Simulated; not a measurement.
# Geometry relaxation of MnCuAs (part 2 of 2)

The same run, continued: MnCuAs (P4/nmm, 6 atoms in the cell); DFT PBEsol, scalar-relativistic, plane waves, PAW, spin-polarised; cutoff 420 eV, 10×10×6 k-mesh, Gaussian smearing of 0.1 eV, collinear spins. The structure derives from a Materials Project entry. It belongs to a series of runs on one base structure; here: volume × 0.97, shape and atoms relaxed.

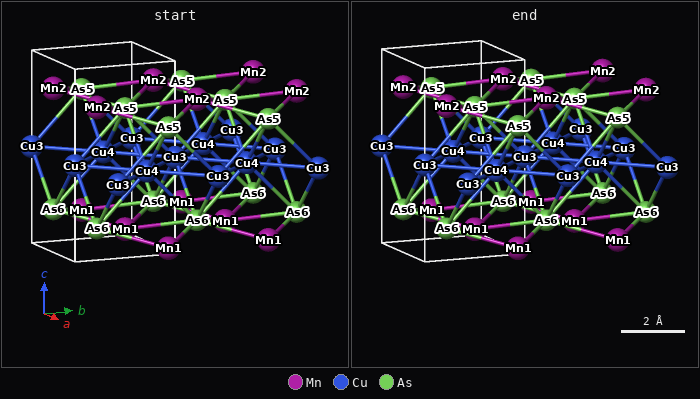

**Figure 1.** Before (left) and after (right) the relaxation, at one scale (ball-and-stick view of the cell of the calculation, repeated 2 × 2 × 1, seen slightly off an axis). The largest moves relative to the cell, 0.010 Å, are those of Mn1 and Mn2. By element the largest moves are Mn 0.010 Å, As 0.009 Å. Cu stays in place. The drawn cell changes at constant volume: a = b 3.506 → 3.496 Å (−0.3 %), c 6.317 → 6.353 Å (+0.6 %). Among the contacts that change: Cu3–As5 2.477 → 2.488 Å, Cu3–Cu4 2.479 → 2.472 Å, Mn1–As6 2.523 → 2.516 Å, Mn1–As5 2.349 → 2.343 Å. The space group stays P4/nmm (No. 129). After 2 geometry steps the energy has fallen by 2.7 meV per cell of the calculation. Largest force component: 0.13 eV/Å at the start, 0.0068 eV/Å at the end. Pressure: 3.49 GPa at the start and 3.16 GPa at the end. A last SCF at the same geometry on a re-selected plane-wave basis shifts the energy by next to nothing (0.0 meV per cell of the calculation). (Atoms are counted from 1 in the order of the input.)

```
basis re-selected at this cell: Δ(F+E_penalty+E_count) = -1.641e-6 eV, ΔP = +0.000 GPa vs the last step (what re-selecting the basis moved, of the pressure what is left beyond the Pulay correction that the steps carried, after the strain that the cell walked since its last selection, with what the two solves' SCF thresholds leave and, on support functions, any second-order correction that the steps lacked; it is no measure of the basis error at this ecutwfc). This SCF's stress stands 4.70e-2 GPa from its target on what of the cell is left free (relax.cell.stress_tol is 1.00e-1 GPa) and its largest allowed force component is 6.75e-3 eV/Å (relax.f_tol is 1.00e-2 eV/Å): within both
WARN: an SCF from antiferromagnetic starting moments (3.00, -3.00, 0.00, 0.00, 0.00, 0.00 Bohr magnetons, atom by atom) was not made, by what the run has read of turns of its moments that order reads lower: the deck asks for what bars it, or types moments that do (magnetization.spin_polarized, in the input reference, names some of the keys), or the run goes by scf.lower_state_search: light, the default, which as a rule tries one only behind a close that has lost an order of both signs, or on which an open d or half-filled 4f shell of a PAW file has lost a moment that was set nearer to Hund's than to what is left; or, under a Hubbard U, one that names an f shell that the input leaves bare beside given moments, or a larger moment for a shell of low spin that is given one. standard, with a start from the atoms, tries one behind each close (in a relaxation, ahead of its steps or at their end). To set out from that order, type those moments (crystal.atoms[].spin; where shells were raised to Hund's moment, beside crystal.symmetry.detect: false) under scf.lower_state_search: light. The bands of the close that named these starting moments, or of the one ahead of a search that led to it (under cold or Methfessel-Paxton smearing those of the Gaussian ahead of it) read a cost of -210.11 meV for the turn to them, carried on from a small turn (-210.11 by the pairs of d shells alone)
SCF converged after 8 iterations
Magnetization: -5.2271 μB (46.3864 up, 51.6136 down)
Absolute magnetization: 5.7591 μB (∫|ρ↑−ρ↓|, with the PAW one-centre terms)
Spin contamination: 0.1973 ħ² per cell (⟨S²⟩ above its minimum at these occupations)
Per-site moments (μB) at R_I (Å): [(-2.501762393288216, 0.966544459516376), (-2.501762393288215, 0.9665444595163752), (-0.012409696545349349, 1.0197070912355555), (-0.012409696545349728, 1.0197070912355555), (0.031367597786577564, 0.966544459516376), (0.03136759778657739, 0.9665444595163752)]
Free energy (F): -30541.018763 eV
Harris-Foulkes:  -30541.018763 eV  (|F-HF|=2.00e-10)
Internal energy: -30541.000228 eV  (E = F + TS)
E sigma→0 (E₀):  -30541.009495 eV
Entropy (-TS):   -0.018535 eV (-3.089 meV/atom)
Fermi energy:    17.588046 eV
--- Per-component energies (eV) ---
  E_band       = -1393.061168
  E_kinetic    = 1429.935578
  E_local      = -15158.584719  (includes V_loc(G=0)·N_el)
  E_nonlocal   = -51.660498
  E_hartree    = 7063.372559
  E_xc         = -565.247332
  E_vxc        = -685.054487  (∫ρ·V_xc dr)
  E_paw        = -9392.611730  (= ΣΔE_a)
  E_vpaw       = -1054.442663  (= ΣTr[D̂ρ^β])
  E_aug_tail   = 0.000513  (compensation charges beyond the density's cutoff)
  E_ewald      = -13868.889159
  E_core_change = 2.684562  (= ΣΔE_core)
  E_smearing   = -0.018535  (= −TS)
  E_closure    = -0.000000  (closes the sum)
  Σ components = -30541.018763   (vs F -30541.018763, Δ=0.00e0)
--- Forces (eV/Å), atoms counted from 1 ---
  atom   1  Mn     0.00000000     0.00000000     0.00675162
  atom   2  Mn     0.00000000     0.00000000    -0.00675162
  atom   3  Cu    -0.00000000     0.00000000    -0.00000000
  atom   4  Cu     0.00000000     0.00000000     0.00000000
  atom   5  As     0.00000000     0.00000000    -0.00416142
  atom   6  As     0.00000000     0.00000000     0.00416142
  max |Σ_I F_I| component: 8.67e-19 eV/Å
--- Stress (GPa, compression-positive) ---
        3.134469       0.000000       0.000000
        0.000000       3.134469       0.000000
        0.000000       0.000000       3.204969
  P = ⅓ Tr σ = 3.1580 GPa (31.580 kbar)
--- Band table (eV; the first three rows and the last of 168) ---
  k-point 0 ↑: bands = ["-95.5387", "-95.5237", "-59.9032", "-59.8966", "-53.1006", "-53.1006", "-53.0813", "-53.0655", "-53.0237", "-53.0237", "-28.8820", "-28.8820", "-28.8608", "-28.8574", "-28.8574", "-28.8317", "-18.6877", "-18.6861", "-18.6828", "-18.6820", "-18.6796", "-18.6785", "-18.6769", "-18.6769", "-18.6753", "-18.6753", "3.2102", "4.8099", "9.3827", "12.0022", "12.6039", "12.6039", "12.6796", "13.2806", "13.7792", "14.0594", "14.1961", "14.1961", "14.9099", "15.4171", "15.4764", "15.4764", "16.1954", "16.9663", "17.1793", "17.1793", "17.1926", "17.1926", "17.2422", "17.3335", "17.9214", "19.7330", "20.1048", "20.1048", "21.0808", "21.5307", "23.3697", "23.3697", "23.8880", "24.5699", "24.6024", "26.4379", "27.6209"]
  k-point 1 ↑: bands = ["-95.5387", "-95.5237", "-59.9032", "-59.8966", "-53.1006", "-53.1006", "-53.0813", "-53.0655", "-53.0237", "-53.0237", "-28.8820", "-28.8820", "-28.8608", "-28.8574", "-28.8574", "-28.8318", "-18.6877", "-18.6861", "-18.6828", "-18.6820", "-18.6795", "-18.6785", "-18.6769", "-18.6769", "-18.6753", "-18.6753", "3.2905", "4.6580", "9.5769", "11.8893", "12.6101", "12.6101", "12.6799", "13.3088", "13.8094", "13.9460", "14.2066", "14.2066", "14.9099", "15.4171", "15.4322", "15.4322", "16.0313", "16.9183", "16.9183", "17.1024", "17.2363", "17.4610", "17.5190", "17.5190", "17.9274", "19.8099", "20.0645", "20.0645", "21.1564", "21.5247", "23.4317", "23.4317", "23.8467", "23.8746", "24.5874", "27.0645", "27.7679"]
  k-point 2 ↑: bands = ["-95.5387", "-95.5237", "-59.9032", "-59.8966", "-53.1006", "-53.1006", "-53.0813", "-53.0655", "-53.0237", "-53.0237", "-28.8820", "-28.8820", "-28.8607", "-28.8574", "-28.8574", "-28.8318", "-18.6878", "-18.6860", "-18.6828", "-18.6820", "-18.6793", "-18.6787", "-18.6769", "-18.6769", "-18.6753", "-18.6753", "3.5223", "4.2946", "10.0414", "11.5477", "12.6228", "12.6228", "12.6805", "13.4023", "13.7462", "13.8757", "14.2282", "14.2282", "14.9099", "15.3489", "15.3489", "15.4171", "15.7780", "16.7403", "16.7403", "17.2248", "17.2938", "17.6656", "17.8391", "17.8391", "17.9389", "19.9567", "19.9598", "19.9598", "21.3415", "21.5166", "23.0543", "23.5852", "23.5852", "23.8502", "24.6191", "26.6084", "28.1290"]
  k-point 83 ↓: bands = ["-95.5766", "-95.5766", "-62.7017", "-62.7017", "-53.1446", "-53.1446", "-53.1313", "-53.1313", "-53.0528", "-53.0528", "-31.7405", "-31.7405", "-31.7126", "-31.7126", "-31.3875", "-31.3875", "-18.6847", "-18.6847", "-18.6782", "-18.6782", "-18.6726", "-18.6726", "-18.6709", "-18.6709", "-18.6550", "-18.6550", "5.7795", "5.7795", "10.6780", "10.6780", "11.8429", "11.8429", "12.3177", "12.3177", "13.0743", "13.0743", "13.1484", "13.1484", "14.1607", "14.1607", "14.3584", "14.3584", "14.4731", "14.4731", "15.4759", "15.4759", "15.8727", "15.8727", "16.0610", "16.0610", "17.3542", "17.3542", "17.4632", "17.4632", "20.4889", "20.4889", "21.4892", "21.4892", "22.0822", "22.0822", "23.4655", "23.4655", "32.1967"]
--- Relaxed structure (3 steps of the walk, 3 accepted, 1 SCFs on fresh bases) ---
  F+E_penalty+E_count = -30541.01876259 eV   max|allowed force component| = 6.752e-3 eV/Å   (the final SCF, on the basis selected at the relaxed cell)
  cell:  # Å, volume = 77.6506 Å³
    - [3.4959602377535557, -3.9568792241989506e-35, 0.0]
    - [-3.9568792241989506e-35, 3.4959602377535557, 0.0]
    - [0.0, 0.0, 6.353485766709707]
  atoms:
    - { symbol: Mn, position: [2.5749044795147085e-36, 0.5, 0.14736865993029613] }
    - { symbol: Mn, position: [0.5, 6.866411945372552e-36, 0.852631340069704] }
    - { symbol: Cu, position: [-1.287452239757353e-35, -3.433205972686275e-36, 0.5] }
    - { symbol: Cu, position: [0.5, 0.5, 0.5] }
    - { symbol: As, position: [9.441316424887259e-36, 0.5, 0.7785729830825759] }
    - { symbol: As, position: [0.5, 1.716602986343139e-36, 0.22142701691742403] }
--- Löwdin populations: 6 sites ---
  site symbol       q [e]    m [muB]
     0     Mn     14.5324    -2.7159
     1     Mn     14.5324    -2.7159
     2     Cu     18.4749     0.0059
     3     Cu     18.4749     0.0059
     4     As     15.5800     0.0499
     5     As     15.5800     0.0499
  spilling = 0.008423 (of n_electrons = 98.000000)
```

### File populations.tsv
```
# site	symbol	l	j	q_up	q_dn
# orbitals = lowdin
# n_electrons = 98.000000
# spilling = 0.008423
0	Mn	0_3S	-	0.999273	0.999215
0	Mn	0_4S	-	0.229226	0.263128
0	Mn	1_3P	-	2.997061	2.997369
0	Mn	2_3D	-	1.682702	4.364411
1	Mn	0_3S	-	0.999273	0.999215
1	Mn	0_4S	-	0.229226	0.263128
1	Mn	1_3P	-	2.997061	2.997369
1	Mn	2_3D	-	1.682702	4.364411
2	Cu	0_3S	-	0.997387	0.997337
2	Cu	0_4S	-	0.387665	0.358583
2	Cu	1_3P	-	2.999215	2.999132
2	Cu	2_3D	-	4.856100	4.879444
3	Cu	0_3S	-	0.997387	0.997337
3	Cu	0_4S	-	0.387665	0.358583
3	Cu	1_3P	-	2.999215	2.999132
3	Cu	2_3D	-	4.856100	4.879444
4	As	0_4S	-	0.814307	0.847201
4	As	1_4P	-	2.001734	1.918671
4	As	2_3D	-	4.998895	4.999199
5	As	0_4S	-	0.814307	0.847201
5	As	1_4P	-	2.001734	1.918671
5	As	2_3D	-	4.998895	4.999199
```

### Trajectory as extended XYZ (Å, eV, eV/Å), 4 frames, from step=1 to step=4
```
6
Lattice="3.5061 0.0000 0.0000 0.0000 3.5061 0.0000 0.0000 0.0000 6.3169" Properties=species:S:1:pos:R:3:forces:R:3 step=1 energy=-30541.01606 pressure_GPa=3.49
Mn    0.0000    1.7530    0.9409    0.0000   0.0000  -0.0561
Mn    1.7530    0.0000    5.3760    0.0000   0.0000   0.0561
Cu    0.0000    0.0000    3.1584    0.0000   0.0000   0.0000
Cu    1.7530    1.7530    3.1584    0.0000   0.0000   0.0000
As    0.0000    1.7530    4.9088    0.0000   0.0000   0.1277
As    1.7530    0.0000    1.4081    0.0000   0.0000  -0.1277
6
Lattice="3.5026 0.0000 0.0000 0.0000 3.5026 0.0000 0.0000 0.0000 6.3295" Properties=species:S:1:pos:R:3:forces:R:3 step=2 energy=-30541.01774 pressure_GPa=3.35
Mn    0.0000    1.7513    0.9385    0.0000   0.0000  -0.0254
Mn    1.7513    0.0000    5.3909    0.0000   0.0000   0.0254
Cu    0.0000    0.0000    3.1647    0.0000   0.0000   0.0000
Cu    1.7513    1.7513    3.1647    0.0000   0.0000   0.0000
As    0.0000    1.7513    4.9224    0.0000   0.0000   0.0700
As    1.7513    0.0000    1.4070    0.0000   0.0000  -0.0700
6
Lattice="3.4960 0.0000 0.0000 0.0000 3.4960 0.0000 0.0000 0.0000 6.3535" Properties=species:S:1:pos:R:3:forces:R:3 step=3 energy=-30541.01876 pressure_GPa=3.16
Mn    0.0000    1.7480    0.9363    0.0000   0.0000   0.0068
Mn    1.7480    0.0000    5.4172    0.0000   0.0000  -0.0068
Cu    0.0000    0.0000    3.1767    0.0000   0.0000   0.0000
Cu    1.7480    1.7480    3.1767    0.0000   0.0000   0.0000
As    0.0000    1.7480    4.9467    0.0000   0.0000  -0.0042
As    1.7480    0.0000    1.4068    0.0000   0.0000   0.0042
6
Lattice="3.4960 0.0000 0.0000 0.0000 3.4960 0.0000 0.0000 0.0000 6.3535" Properties=species:S:1:pos:R:3:forces:R:3 step=4 energy=-30541.01876 pressure_GPa=3.16
Mn    0.0000    1.7480    0.9363    0.0000   0.0000   0.0068
Mn    1.7480    0.0000    5.4172    0.0000   0.0000  -0.0068
Cu    0.0000    0.0000    3.1767    0.0000   0.0000   0.0000
Cu    1.7480    1.7480    3.1767    0.0000   0.0000   0.0000
As    0.0000    1.7480    4.9467    0.0000   0.0000  -0.0042
As    1.7480    0.0000    1.4068    0.0000   0.0000   0.0042
```

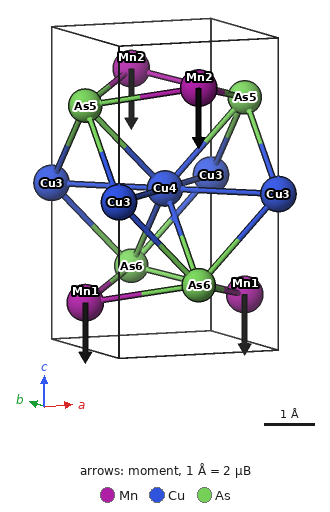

**Figure 2.** Magnetic moments of the sites as black arrows (ball-and-stick view of the cell of the calculation, seen slightly off an axis; atoms are numbered from 1 in the order of the input); small moments hardly show. The run is collinear, so the axis drawn is arbitrary. Site moments: Mn1, Mn2 (−2.50 μB). They are counted near the atoms and needn't add up to the moment of the cell.

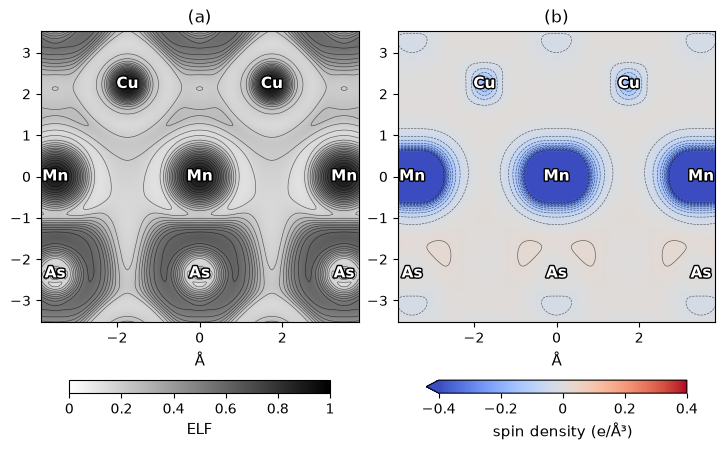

**Figure 3.** (a) ELF; (b) spin density (up minus down) on the (100) plane of the conventional cell. Mn–As (2.34 Å): the ELF is about 0.40 at the midpoint (a polar contact without a shared pair, in a metal). The strong features right at Mn and Cu lie inside the PAW spheres (semicore, d or f shells) and say nothing about bonding. The cell of the calculation (6 atoms) carries 5.2 μB net. Core electrons are frozen (PAW), so the fields are smoothed inside the atomic spheres.

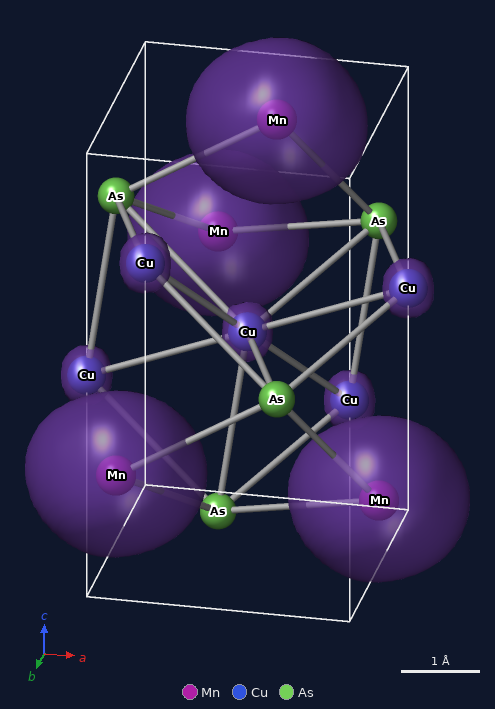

**Figure 4.** Isosurface of the spin density (up minus down) at −0.05 e/Å³ (purple), seen at an oblique angle. Sticks mark near contacts. The outline is the cell set on symmetry axes. The cell of the calculation (6 atoms) carries 5.2 μB net.

The run was set up as follows.

### The input
```yaml
crystal:
  lattice:
    - [3.5060704916, 0.0, 0.0]
    - [0.0, 3.5060704916, 0.0]
    - [0.0, 0.0, 6.3168962354]
  atoms:
    - { symbol: Mn, position: [0.0, 0.5, 0.1489425589], spin: -3.0 }
    - { symbol: Mn, position: [0.5, 0.0, 0.8510574411], spin: -3.0 }
    - { symbol: Cu, position: [0.0, 0.0, 0.5] }
    - { symbol: Cu, position: [0.5, 0.5, 0.5] }
    - { symbol: As, position: [0.0, 0.5, 0.7770891694] }
    - { symbol: As, position: [0.5, 0.0, 0.2229108306] }
basis:
  ecutwfc: 420
kpoints:
  mp_grid: { grid: [10, 10, 6] }
hamiltonian:
  xc: pbesol
scf:
  occupations: { method: gaussian, width: 0.1 }
output:
  forces: true
  stress: true
  eigenvalues: true
  populations: true
  write_density: true
  write_potential: true
  elf: true
  volumetric_format: npy
magnetization:
  spin_polarized: true
relax:
  adjacent_minimum: "off"
  f_tol: 0.01
  max_steps: 30
  cell: { stress_tol: 0.1, fix: [volume] }
```

Launch command:
```bash
dft run input.yaml --threads 2 --pin off --max-ram 5120MiB --backend cpu --events-out ev --progress --plain --runs-dir out
```

### Summary

```csv
quantity,value
outcome,converged
space group (tolerance 0.01 Å),P4/nmm (129)
electrons treated,98
free energy,−30541.0188 eV
Fermi energy,17.588 eV
gap on the k-point mesh,none (metallic)
net moment of the cell,−5.23 μB
integrated absolute moment,5.76 μB
pressure,3.16 GPa
final volume,77.65 Å³
largest force (length of the vector) at the end,0.007 eV/Å
final cell,"a = 3.496 Å, b = 3.496 Å, c = 6.353 Å, α = 90.00°, β = 90.00°, γ = 90.00°"
hardware,"2 threads of Arm Neoverse V1, 24 GiB of memory available, shared host"
wall time,2.7 min (CPU time 5.3 min)
peak memory,0.85 GiB
```

The electronic state found may not be the lowest one. The program warns: another magnetic order may lie lower.
